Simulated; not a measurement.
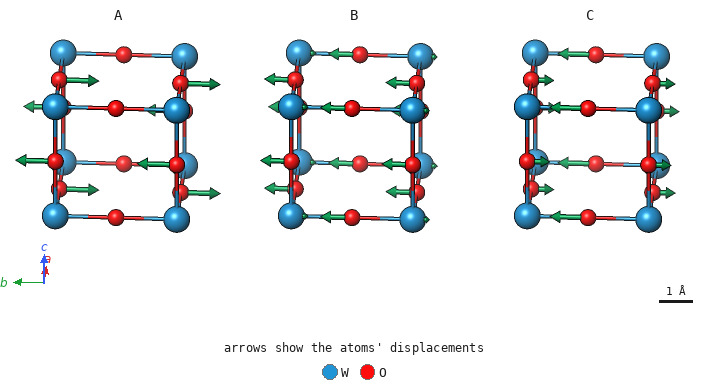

Three optical modes of solid WO3 relaxed at 7 GPa at the zone centre, in no order (one member of each degenerate set). The green arrows give the relative displacements of the atoms. A ball-and-stick model of the cell of the calculation, seen from a free direction.

The calculation used DFT PBE, scalar-relativistic, plane waves, PAW. (plane-wave cutoff 420 eV; k-point mesh 8 × 8 × 8; occupations fixed; target pressure 7 GPa; no spin polarisation)

Frequencies are those without the non-analytic (LO–TO) term.

Order them from the lowest to the highest frequency (imaginary ones first).

B (268i cm⁻¹), A (211 cm⁻¹), C (593 cm⁻¹). B, T₁u: The O sublattice moves against the W sublattice, along b; it stretches the shortest O–W bonds (1.90 Å); the kinetic energy is shared as O 79 %, W 21 %. A, T₂u: The W atoms stay at rest; all motion is along b; atoms of one kind move against one another, with no net shift of their sublattice; the O–W bond lengths don't change to first order, so for these it is a bending, tilting or sliding motion. C, T₁u: The W atoms stay at rest; all motion is along b; atoms of one kind move against one another, with no net shift of their sublattice; of the bonds it mainly stretches O–W, some lengthening while others shorten.

Run time: the PBE phonon run behind this took 1.8 min on one thread of Intel Xeon Platinum 8259CL (Skylake/Cascade Lake), with a peak memory of 0.95 GiB. Command: `dft run input.yaml --threads 1 --pin off --max-ram 3072MiB --backend cpu --events-out ev --progress --plain --runs-dir out`. The host was shared, so the time is rough. The program was a development build.
